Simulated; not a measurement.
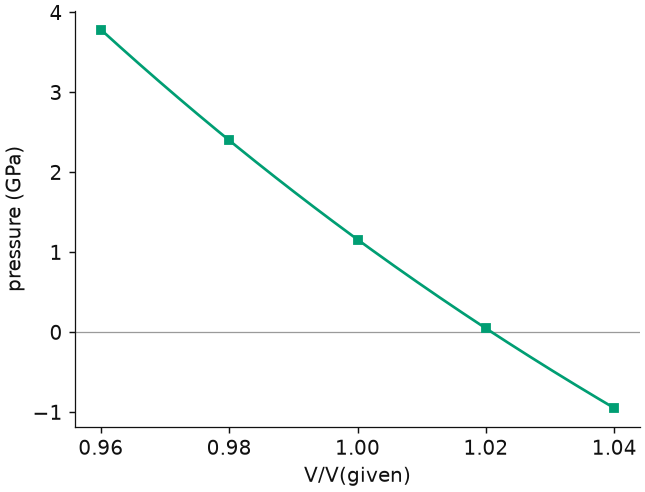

Plotted: pressure against V/V(given).

Calculation: periodic Kohn-Sham DFT of a crystal at fixed atoms, scaled to the stated factor times the given cell; pressure positive in compression. Level: PBE.

Question: For which of these solids was it computed?
A. YTe, Fm-3m (No. 225), 28.3 Å³/atom
B. CdS, F-43m (No. 216), 25.5 Å³/atom
C. F, Fd-3m (No. 227), 14.5 Å³/atom

Answer: B, CdS: pressure from −0.948 GPa to 3.786 GPa. The others give: YTe, pressure from −1.318 GPa to 7.449 GPa; F, pressure from −1.379 GPa to 1.772 GPa.

For YTe, limits of the calculation: no spin-orbit coupling on heavy atoms.

Run times: 15 timed runs behind this (inputs of 2 atoms) took 1.8 to 20 s of wall time each (median 4 s), on one thread of Intel Xeon 6975P-C (Granite Rapids), where recorded. Some hosts were shared, and the program was a development build.
